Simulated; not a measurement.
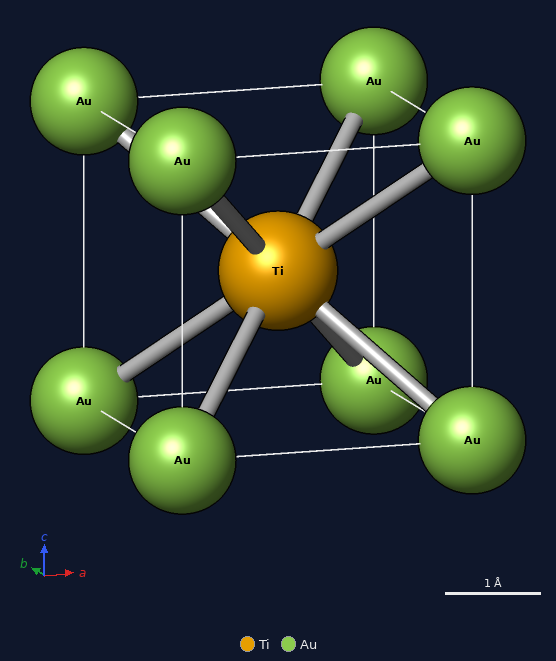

Normal modes of a crystal of TiAu, space group Pm-3m (No. 221), at the zone centre. The picture is a ball-and-stick view of the cell of the calculation, seen slightly off an axis.

Theory: DFT PBEsol, scalar-relativistic, plane waves, PAW. Set-up: plane-wave cutoff 420 eV; k-point mesh 14 × 14 × 14; occupations fermi dirac; smearing width 0.15 eV; no spin polarisation.

The frequencies depend somewhat on the k-mesh and the smearing.

Which optical modes does it have, at what frequencies, and is it stable there?

The calculation's cell holds 2 atoms, so there are 3 optical modes, in 1 level. The optical modes span T₁u. No level is unstable.

| level | symmetry | frequency (cm⁻¹) | activity |
| --- | --- | --- | --- |
| 1 | T₁u | 146 | infrared-active |

In this calculation the crystal has no gap, so free carriers would screen its infrared response.

The modes drawn as arrows (one member of each degenerate set):

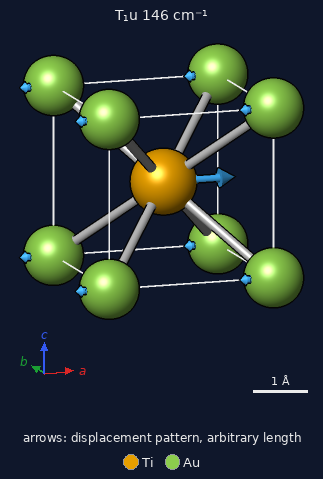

Run time: a run of the PBEsol phonon calculation behind this took 50 s (wall time) on one thread of Arm Neoverse V2, with a peak memory of 0.84 GiB. The command was `dft run input.yaml --threads 1 --pin off --max-ram 3072MiB --backend cpu --events-out ev --progress --plain --runs-dir out`. The host was shared with other jobs. The program was a development build.
